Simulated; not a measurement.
System: WSe₂, space group P6_3/mmc (No. 194).

Structure:
```
CELL_PARAMETERS angstrom
3.23046 0.00000 0.00000
-1.61523 2.79766 0.00000
0.00000 0.00000 12.41450
ATOMIC_POSITIONS crystal
W 0.33333 0.66667 0.25000
W 0.66667 0.33333 0.75000
Se 0.33333 0.66667 0.61458
Se 0.66667 0.33333 0.11458
Se 0.33333 0.66667 0.88542
Se 0.66667 0.33333 0.38542
```

Calculation: one atom of a crystal moved along a line, all else fixed, by plane-wave density functional theory with PAW datasets, free energies less that of the undisturbed cell; scalar-relativistic. Level: PBEsol with D3(BJ), no spin polarisation.

```
       setting                                        value
   wave cutoff                                       420 eV
        k mesh                                      12×12×4
   occupations                                     Gaussian
smearing width                                      0.05 eV
       k shift                       (0, 0, 0) (mesh steps)
         start                                      relaxed
    moved atom                                            3
     direction  (0.7071, 0.7071, 0) (Cartesian unit vector)
```

What does the calculation give for the energy change and force along the direction (sum over moved atoms) against displacement? The displacement takes the values −0.45, −0.15, 0.00, 0.30 Å.

The energy rises on both sides of the starting structure, which is therefore the lowest of these points. The energy change is 1.06 eV/cell at displacement −0.45 Å and 0.38 eV/cell at 0.30 Å; the lowest computed point is at displacement 0.00 Å (0.00 eV/cell). The force along the direction (sum over moved atoms) falls from 4.87 eV/Å at displacement −0.45 Å to −2.39 eV/Å at 0.30 Å, and changes sign near 0.00 Å.

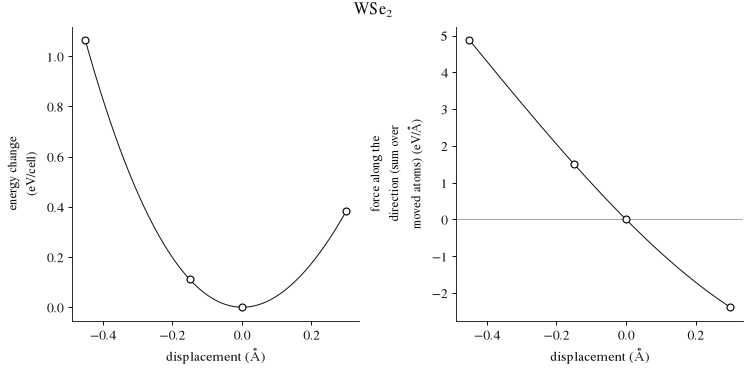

Cost: 4 of the runs behind this (PBEsol+D3(BJ) single point; inputs of 6 atoms) took 14 s to 2.2 min of wall time each, on one thread of Intel Xeon Platinum 8488C (Sapphire Rapids). Launch command: `dft run input.yaml --threads 1 --pin off --max-ram 2560MiB --backend cpu --events-out ev --progress --plain --runs-dir out`. The hosts were shared, and the program was a development build.
